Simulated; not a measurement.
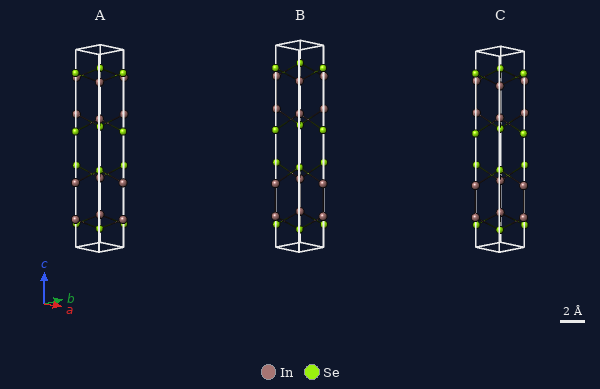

3 geometries from one relaxation of solid InSe (set up in P6_3/mmc) (coarse preliminary run), in shuffled order. A ball-and-stick model of the cell of the calculation, seen from a free direction.

Theory: DFT r2SCAN, scalar-relativistic, plane waves, PAW. Set-up: plane-wave cutoff 500 eV; k-point mesh 6 × 6 × 2; occupations gaussian; smearing width 0.1 eV; no spin polarisation; cell and atoms relaxed; force threshold 0.05 eV/Å; at most 80 steps.

Order the frames from highest to lowest energy.

A, C, B. They are steps 0, 1, 5, at +212 meV per atom, +7.1 meV per atom relative to the last. After 4 accepted moves (5 points after the start) the energy has fallen by 212 meV per atom. Largest force component: 2.9 eV/Å at the start, 0.011 eV/Å at the end. Pressure: 5.94 GPa at the start and 0.02 GPa at the end. At 1 point the geometry stayed and the basis and grid were re-selected for the new cell (energy shift of less than 0.05 meV per atom at most each time). The largest moves relative to the cell, 0.21 Å, are those of In atoms. Largest moves by element: In 0.21 Å, Se 0.10 Å. The drawn cell changes as follows: a = b 4.050 → 4.046 Å (−0.1 %), c 16.930 → 17.305 Å (+2.2 %); the volume changes by +2.0 %. Near-neighbour distances that change, for instance: In–In 3.149 → 2.798 Å, In–Se 2.517 → 2.653 Å. Bond angles that change, for instance: In–Se–In 107.1° → 99.4°, Se–In–Se 107.1° → 99.4°. The space group stays P6_3/mmc (No. 194).

Limits of the set-up: without a dispersion correction the spacing of layers or molecules that only dispersion holds together is unreliable.

Cost: the r2SCAN cell relaxation behind this (8 atoms in its input) took 1.7 min of wall time on 2 threads of Arm Neoverse V2, with a peak memory of 1.1 GiB. Launch command: `dft run input.yaml --threads 2 --pin off --max-ram 5120MiB --backend cpu --events-out ev --progress --plain --runs-dir out`. The host was shared with other jobs. The program was a development build.
